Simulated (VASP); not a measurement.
Electronic-structure run of TiO2 (part 1 of 2)

TiO2 (6 atoms in the cell), computed with Kohn-Sham DFT of a periodic cell, MS2, VASP PAW PBE potentials, recommended, no spin polarisation (VASP 6.6.1).

The structure derives from a Materials Project entry.

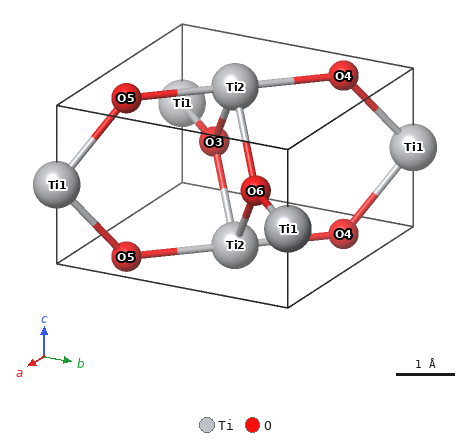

**Figure 1.** The structure (ball-and-stick view of the cell of the calculation, seen at an oblique angle; atoms are numbered from 1 in the order of the input). Near neighbours in the crystal (not all of them lie inside the picture): Ti has 6 O at 1.95 to 1.98 Å; O has 3 Ti at 1.95 to 1.98 Å.

Key numbers

```tsv
quantity	value
outcome	converged
space group (tolerance 0.01 Å)	P4₂/mnm (136)
electrons treated	48
free energy	−72.8419 eV
Fermi energy of the self-consistent step	5.810 eV
gap on the k-point mesh	2.21 eV
gap on the band path	2.21 eV
pressure	1.06 GPa
largest force (length of the vector)	0.020 eV/Å
hardware	1 thread of AMD EPYC (Zen 5), 450 GiB of memory available, shared host
```

INCAR
```
SYSTEM = TiO2
PREC     = Accurate       ! precision mode
ENCUT    = 520            ! plane-wave cutoff, eV
EDIFF    = 1E-7           ! SCF threshold, eV
ISMEAR   = -1             ! smearing method
SIGMA    = 0.05           ! smearing width, eV
LREAL    = .False.        ! projectors in reciprocal space
LASPH    = .True.         ! aspherical terms in the spheres
NELM     = 80             ! most SCF steps
ALGO     = Normal         ! electronic algorithm
ISIF     = 2              ! what is computed and relaxed
LWAVE    = .False.        ! write WAVECAR
LCHARG   = .False.        ! write CHGCAR
LMAXMIX  = 4              ! l up to which the mixer works
METAGGA  = MS2            ! meta-GGA
LMIXTAU  = .True.       
NBANDS   = 33             ! bands
```

KPOINTS
```
regular mesh
0
Gamma
  6 6 9
  0 0 0
```

KPOINTS_OPT
```
path GXMGZRAZ,XR,MA
10
line-mode
reciprocal
 0.0000000000  0.0000000000  0.0000000000  G
 0.0000000000  0.5000000000  0.0000000000  X

 0.0000000000  0.5000000000  0.0000000000  X
 0.5000000000  0.5000000000  0.0000000000  M

 0.5000000000  0.5000000000  0.0000000000  M
 0.0000000000  0.0000000000  0.0000000000  G

 0.0000000000  0.0000000000  0.0000000000  G
 0.0000000000  0.0000000000  0.5000000000  Z

 0.0000000000  0.0000000000  0.5000000000  Z
 0.0000000000  0.5000000000  0.5000000000  R

 0.0000000000  0.5000000000  0.5000000000  R
 0.5000000000  0.5000000000  0.5000000000  A

 0.5000000000  0.5000000000  0.5000000000  A
 0.0000000000  0.0000000000  0.5000000000  Z

 0.0000000000  0.5000000000  0.0000000000  X
 0.0000000000  0.5000000000  0.5000000000  R

 0.5000000000  0.5000000000  0.0000000000  M
 0.5000000000  0.5000000000  0.5000000000  A
```

POSCAR
```
TiO2
1.0
    4.5998373239      0.0000000000      0.0000000000
    0.0000000000      4.5998373239      0.0000000000
    0.0000000000      0.0000000000      2.9592135600
Ti O
2 4
Direct
    0.0000000000      0.0000000000      0.5000000000
    0.5000000000      0.5000000000      0.0000000000
    0.3043213200      0.3043213200      0.5000000000
    0.1956786800      0.8043213200      0.0000000000
    0.8043213200      0.1956786800      0.0000000000
    0.6956786800      0.6956786800      0.5000000000
```

Command:
```bash
cat potpaw_PBE.64/Ti_sv/POTCAR potpaw_PBE.64/O/POTCAR > POTCAR
mpirun -np 1 vasp_std > vasp.out
```

OSZICAR
```
N       E                     dE             d eps       ncg     rms          rms(c)
DAV:   1     0.602244355792E+03    0.60224E+03   -0.22552E+04  3316   0.163E+03
DAV:   2    -0.270319682783E+02   -0.62928E+03   -0.59150E+03  3551   0.510E+02
DAV:   3    -0.119614497524E+03   -0.92583E+02   -0.91160E+02  4662   0.186E+02
DAV:   4    -0.126407627738E+03   -0.67931E+01   -0.67730E+01  5068   0.450E+01
DAV:   5    -0.126700167691E+03   -0.29254E+00   -0.29249E+00  4406   0.766E+00    0.323E+01
DAV:   6    -0.768591893019E+02    0.49841E+02   -0.91849E+01  4665   0.110E+02    0.847E+00
DAV:   7    -0.740851009583E+02    0.27741E+01   -0.21453E+01  3817   0.370E+01    0.881E+00
DAV:   8    -0.814446835759E+02   -0.73596E+01   -0.19423E+01  4590   0.332E+01    0.148E+01
DAV:   9    -0.792427532870E+02    0.22019E+01   -0.40982E+00  3860   0.175E+01    0.668E+00
DAV:  10    -0.729691993101E+02    0.62736E+01   -0.61949E+00  3325   0.187E+01    0.332E+00
DAV:  11    -0.730466011837E+02   -0.77402E-01   -0.25080E-01  4835   0.424E+00    0.222E+00
DAV:  12    -0.732637435194E+02   -0.21714E+00   -0.97372E-02  3743   0.218E+00    0.371E+00
DAV:  13    -0.728561271760E+02    0.40762E+00   -0.31291E-01  3613   0.506E+00    0.135E+00
DAV:  14    -0.728523312314E+02    0.37959E-02   -0.50392E-02  5010   0.102E+00    0.113E+00
DAV:  15    -0.728508121343E+02    0.15191E-02   -0.42355E-03  4499   0.529E-01    0.866E-01
DAV:  16    -0.728412284033E+02    0.95837E-02   -0.21870E-02  3779   0.106E+00    0.276E-01
DAV:  17    -0.728422333504E+02   -0.10049E-02   -0.10301E-02  4528   0.632E-01    0.220E-01
DAV:  18    -0.728420311291E+02    0.20222E-03   -0.13395E-03  3703   0.300E-01    0.133E-01
DAV:  19    -0.728418791269E+02    0.15200E-03   -0.69560E-04  3927   0.185E-01    0.572E-02
DAV:  20    -0.728418947204E+02   -0.15594E-04   -0.84843E-05  4207   0.744E-02    0.565E-02
DAV:  21    -0.728418746016E+02    0.20119E-04   -0.39037E-05  3708   0.451E-02    0.367E-02
DAV:  22    -0.728418890125E+02   -0.14411E-04   -0.20904E-05  4154   0.411E-02    0.219E-02
DAV:  23    -0.728419057300E+02   -0.16717E-04   -0.10752E-05  3910   0.284E-02    0.127E-02
DAV:  24    -0.728419038168E+02    0.19132E-05   -0.41000E-06  4391   0.175E-02    0.522E-03
DAV:  25    -0.728419049622E+02   -0.11454E-05   -0.62425E-07  3917   0.504E-03    0.344E-03
DAV:  26    -0.728419061128E+02   -0.11506E-05   -0.12924E-07  2173   0.250E-03    0.152E-03
DAV:  27    -0.728419071369E+02   -0.10240E-05   -0.58773E-08  1778   0.196E-03    0.963E-04
DAV:  28    -0.728419076051E+02   -0.46822E-06   -0.20820E-08  1735   0.117E-03    0.530E-04
DAV:  29    -0.728419080706E+02   -0.46556E-06   -0.60739E-09  1767   0.704E-04    0.378E-04
DAV:  30    -0.728419085453E+02   -0.47468E-06   -0.24802E-09  1733   0.454E-04    0.240E-04
DAV:  31    -0.728419088127E+02   -0.26735E-06   -0.13011E-09  1764   0.322E-04    0.143E-04
DAV:  32    -0.728419090125E+02   -0.19980E-06   -0.64341E-10  1747   0.208E-04    0.850E-05
DAV:  33    -0.728419092304E+02   -0.21791E-06   -0.37328E-10  1713   0.189E-04    0.276E-05
DAV:  34    -0.728419092665E+02   -0.36080E-07   -0.14117E-10  1713   0.110E-04
   1 F= -.72841909E+02 E0= -.72841909E+02  d E =-.258976E-10
       N       E                     dE             ncg
DAV:   1     0.240305572878E+04   -0.45978E+05     3301
DAV:   2    -0.275139637106E+05   -0.29917E+05     3641
DAV:   3    -0.317070166068E+05   -0.41931E+04     4709
DAV:   4    -0.320338243253E+05   -0.32681E+03     4579
DAV:   5    -0.320491466478E+05   -0.15322E+02     4242
DAV:   6    -0.320493695241E+05   -0.22288E+00     4478
DAV:   7    -0.320493746244E+05   -0.51003E-02     4441
DAV:   8    -0.320493746699E+05   -0.45413E-04     4454
DAV:   9    -0.320493746708E+05   -0.92389E-06     3484
DAV:  10    -0.320493746708E+05   -0.24291E-07     2482
       N       E                     dE             ncg
DAV:   1     0.204734170103E+05   -0.67549E+05     2640
DAV:   2    -0.303613685576E+04   -0.23510E+05     2944
DAV:   3    -0.630989526780E+04   -0.32738E+04     3735
DAV:   4    -0.657268006933E+04   -0.26278E+03     3745
DAV:   5    -0.658727402555E+04   -0.14594E+02     3369
DAV:   6    -0.658748053432E+04   -0.20651E+00     3517
DAV:   7    -0.658748566628E+04   -0.51320E-02     3599
DAV:   8    -0.658748572593E+04   -0.59649E-04     3485
DAV:   9    -0.658748572817E+04   -0.22409E-05     2808
DAV:  10    -0.658748572819E+04   -0.26394E-07     1914
```

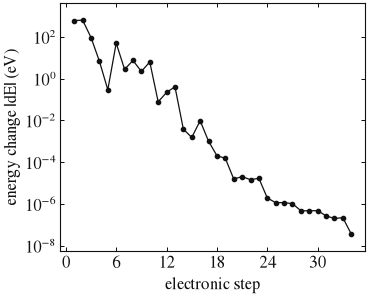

**Figure 2.** Convergence of the self-consistent field: energy change |dE| against the electronic step. It takes 34 electronic steps. The density is held fixed in the first few steps, and dE rises again when its update begins.

Parts of OUTCAR
```
SYSTEM = TiO2
   PREC = Accurate
   ENCUT = 520
   EDIFF = 1E-7
   ISMEAR = -1
   LREAL = .False.
   LASPH = .True.
   NELM = 80
   ISIF = 2
   METAGGA = MS2

 ion  position               nearest neighbor table
   1  0.000  0.000  0.500-   4 1.95   5 1.95   4 1.95   5 1.95   3 1.98   6 1.98
   2  0.500  0.500  0.000-   3 1.95   6 1.95   3 1.95   6 1.95   5 1.98   4 1.98
   3  0.304  0.304  0.500-   2 1.95   2 1.95   1 1.98
   4  0.196  0.804  0.000-   1 1.95   1 1.95   2 1.98
   5  0.804  0.196  0.000-   1 1.95   1 1.95   2 1.98
   6  0.696  0.696  0.500-   2 1.95   2 1.95   1 1.98

  LATTYP: Found a simple tetragonal cell.
 ALAT       =     4.5998373239
 C/A-ratio  =     0.6433300466

  Lattice vectors:

 A1 = (   4.5998373239,   0.0000000000,   0.0000000000)
 A2 = (   0.0000000000,   4.5998373239,   0.0000000000)
 A3 = (   0.0000000000,   0.0000000000,   2.9592135600)

Analysis of symmetry for initial positions (statically):
=====================================================================
 Subroutine PRICEL returns:
 Original cell was already a primitive cell.

 Routine SETGRP: Setting up the symmetry group for a
 simple tetragonal supercell.

 Subroutine GETGRP returns: Found 16 space group operations
 (whereof  8 operations were pure point group operations)
 out of a pool of 16 trial point group operations.

The static configuration has the point symmetry D_2h.
 The point group associated with its full space group is D_4h.

Analysis of symmetry for dynamics (positions and initial velocities):
=====================================================================
 Subroutine PRICEL returns:
 Original cell was already a primitive cell.

 Routine SETGRP: Setting up the symmetry group for a
 simple tetragonal supercell.

 Subroutine GETGRP returns: Found 16 space group operations
 (whereof  8 operations were pure point group operations)
 out of a pool of 16 trial point group operations.

The dynamic configuration has the point symmetry D_2h.
 The point group associated with its full space group is D_4h.

 Subroutine INISYM returns: Found 16 space group operations
 (whereof  8 operations are pure point group operations),
 and found     1 'primitive' translations

----------------------------------------------------------------------------------------

                                     Primitive cell

  volume of cell :      62.6125

  direct lattice vectors                    reciprocal lattice vectors
     4.599837324  0.000000000  0.000000000     0.217398993  0.000000000  0.000000000
     0.000000000  4.599837324  0.000000000     0.000000000  0.217398993  0.000000000
     0.000000000  0.000000000  2.959213560     0.000000000  0.000000000  0.337927622

  length of vectors
     4.599837324  4.599837324  2.959213560     0.217398993  0.217398993  0.337927622

  position of ions in fractional coordinates (direct lattice)
     0.000000000  0.000000000  0.500000000
     0.500000000  0.500000000  0.000000000
     0.304321320  0.304321320  0.500000000
     0.195678680  0.804321320  0.000000000
     0.804321320  0.195678680  0.000000000
     0.695678680  0.695678680  0.500000000

  ion indices of the primitive-cell ions
   primitive index   ion index
                 1           1
                 2           2
                 3           3
                 4           4
                 5           5
                 6           6

----------------------------------------------------------------------------------------

 KPOINTS: regular mesh

Automatic generation of k-mesh.
 Grid dimensions read from file:
 generate k-points for:    6    6    9

 Generating k-lattice:

  Cartesian coordinates                     Fractional coordinates (reciprocal lattice)
     0.036233165  0.000000000  0.000000000     0.166666667  0.000000000  0.000000000
     0.000000000  0.036233165  0.000000000     0.000000000  0.166666667  0.000000000
     0.000000000  0.000000000  0.037547514     0.000000000  0.000000000  0.111111111

  Length of vectors
     0.036233165  0.036233165  0.037547514

  Shift w.r.t. Gamma in fractional coordinates (k-lattice)
     0.000000000  0.000000000  0.000000000

 Subroutine IBZKPT returns following result:
 ===========================================

 Found     50 irreducible k-points:

 Following reciprocal coordinates:
            Coordinates               Weight
  0.000000  0.000000  0.000000      1.000000
  0.166667  0.000000  0.000000      4.000000
  0.333333  0.000000  0.000000      4.000000
  0.500000  0.000000  0.000000      2.000000
  0.166667  0.166667  0.000000      4.000000
  0.333333  0.166667  0.000000      8.000000
  0.500000  0.166667  0.000000      4.000000
  0.333333  0.333333  0.000000      4.000000
  0.500000  0.333333  0.000000      4.000000
  0.500000  0.500000  0.000000      1.000000
  0.000000  0.000000  0.111111      2.000000
  0.166667  0.000000  0.111111      8.000000
  0.333333  0.000000  0.111111      8.000000
  0.500000  0.000000  0.111111      4.000000
  0.166667  0.166667  0.111111      8.000000
  0.333333  0.166667  0.111111     16.000000
  0.500000  0.166667  0.111111      8.000000
  0.333333  0.333333  0.111111      8.000000
  0.500000  0.333333  0.111111      8.000000
  0.500000  0.500000  0.111111      2.000000
  0.000000  0.000000  0.222222      2.000000
  0.166667  0.000000  0.222222      8.000000
  0.333333  0.000000  0.222222      8.000000
  0.500000  0.000000  0.222222      4.000000
 [... further k-points ...]
```
